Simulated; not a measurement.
LuMg15O16 (cell charge +1, with a compensating background) (cell with a defect)

Input

```
crystal:
  lattice:
    - [4.2535896649, -4.2535896649, 4.2535896649]
    - [-4.2535896649, 4.2535896649, 4.2535896649]
    - [-4.2535896649, -4.2535896649, -4.2535896649]
  atoms:
    - { symbol: Lu, position: [0.25, 0.75, 0.0] }
    - { symbol: Mg, position: [0.5045833248, 0.75, 0.7454166752] }
    - { symbol: Mg, position: [0.75, 0.75, 0.5] }
    - { symbol: Mg, position: [-0.0045833248, 0.0045833248, 1.0] }
    - { symbol: Mg, position: [0.25, 0.0045833248, 0.7454166752] }
    - { symbol: Mg, position: [-0.0045833248, 0.75, 0.2545833248] }
    - { symbol: Mg, position: [0.75, 0.25, 0.0] }
    - { symbol: Mg, position: [0.5045833248, 0.0045833248, 0.5091666496] }
    - { symbol: Mg, position: [0.7591666496, 0.0045833248, 0.2545833248] }
    - { symbol: Mg, position: [-0.0045833248, 0.2408333504, 0.7454166752] }
    - { symbol: Mg, position: [0.5045833248, 0.4954166752, 0.0] }
    - { symbol: Mg, position: [0.25, 0.25, 0.5] }
    - { symbol: Mg, position: [0.7408333504, 0.4954166752, 0.7454166752] }
    - { symbol: Mg, position: [0.5045833248, 0.2591666496, 0.2545833248] }
    - { symbol: Mg, position: [-0.0045833248, 0.4954166752, 0.4908333504] }
    - { symbol: Mg, position: [0.25, 0.4954166752, 0.2545833248] }
    - { symbol: O, position: [0.25, 0.0066657661, 0.2566657661] }
    - { symbol: O, position: [0.5066657661, 0.0066657661, 0.0] }
    - { symbol: O, position: [0.75, 0.0, 0.75] }
    - { symbol: O, position: [0.0, 0.25, 0.25] }
    - { symbol: O, position: [0.25, 0.25, 0.0] }
    - { symbol: O, position: [0.0, 0.0, 0.5] }
    - { symbol: O, position: [0.75, 0.5, 0.25] }
    - { symbol: O, position: [0.5, 0.25, 0.75] }
    - { symbol: O, position: [0.75, 0.25, 0.5] }
    - { symbol: O, position: [-0.0066657661, 0.4933342339, 0.0] }
    - { symbol: O, position: [0.5066657661, 0.75, 0.2566657661] }
    - { symbol: O, position: [0.25, 0.4933342339, 0.7433342339] }
    - { symbol: O, position: [0.75, 0.75, 0.0] }
    - { symbol: O, position: [0.5, 0.5, 0.5] }
    - { symbol: O, position: [-0.0066657661, 0.75, 0.7433342339] }
    - { symbol: O, position: [0.25, 0.75, 0.5] }
  host:
    lattice:
      - [0.0, 2.1267948325, 2.1267948325]
      - [2.1267948325, 0.0, 2.1267948325]
      - [2.1267948325, 2.1267948325, 0.0]
    atoms:
      - { symbol: Mg, position: [0.0, 0.0, 0.0] }
      - { symbol: O, position: [0.5, 0.5, 0.5] }
total_charge: 1
basis:
  ecutwfc: 420
  xc_grid: 2
kpoints:
  mp_grid: { grid: [2, 2, 2], shift: [0.5, 0.5, 0.5] }
hamiltonian:
  xc: pbe
scf:
  occupations: { method: gaussian, width: 0.02 }
output:
  forces: true
  stress: false
  eigenvalues: true
  charged_corrections:
    defect_position: [0.25, 0.75, 0.0]
    epsilon: [[11.1919, 0.0, 0.0], [0.0, 11.1919, 0.0], [0.0, 0.0, 11.1919]]
  write_density: true
  write_potential: true
  elf: true
  volumetric_format: npy
relax:
  adjacent_minimum: "off"
  f_tol: 0.03
  max_steps: 40
```

Run with:

```sh
dft run input.yaml --threads 8 --pin off --max-ram 16384MiB --backend cpu --events-out ev --progress --plain --runs-dir out
```

The fields are those of the run's last geometry, not of the input's.

All numbers below come from DFT PBE, scalar-relativistic, plane waves, PAW.

What will maps of the valence pseudo-density and electron localisation function show?

Mg–O (2.07 Å): the density is about 0.36 e/Å³ at the midpoint; the ELF peaks at about 0.85 in the valence shell of O, 0.6 Å from its nucleus, and is about 0.30 at the midpoint (a largely ionic contact).
Lu–O (2.18 Å): ρ is about 0.55 e/Å³ halfway; the ELF peaks at about 0.80 in the valence shell of O, 0.6 Å from its nucleus, and drops to about 0.15 between the two atoms (no shared electron pair shows on this line).
Mg–O (2.13 Å): ρ is about 0.32 e/Å³ halfway; the ELF peaks at about 0.85 in the valence shell of O, 0.6 Å from its nucleus, and is about 0.35 at the midpoint; a largely ionic contact.

Metal or insulator at this level of theory?

It is gapped, with a Kohn–Sham gap of 5.9 eV on the k-point mesh, an upper bound to the gap of this method.

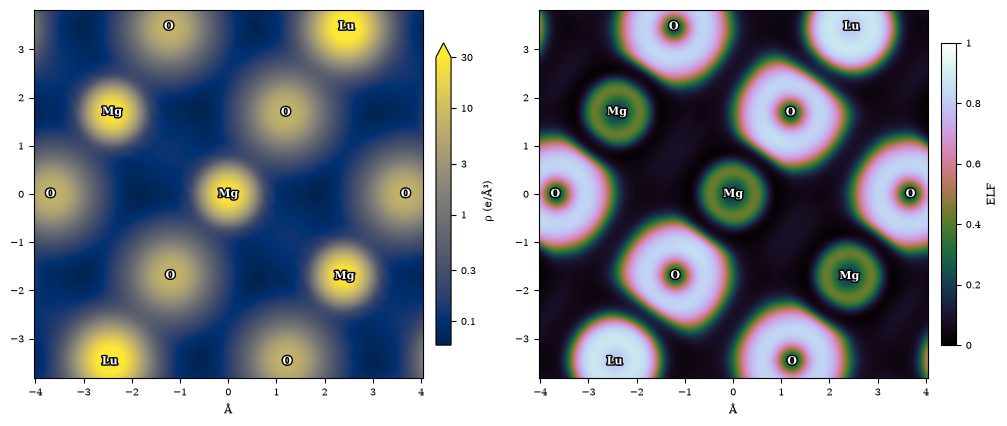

Computed valence pseudo-density and electron localisation function on the (001) plane of the calculation cell, in this order. 

The density is the valence pseudo-density of a PAW calculation; it isn't the true density close to the nuclei.

The PBE relaxation behind this (32 atoms in its input) took 3.7 s of wall time on 8 threads of Arm Neoverse V2, with a peak memory of 0.83 GiB. The machine was shared with other jobs. The program was a development build.
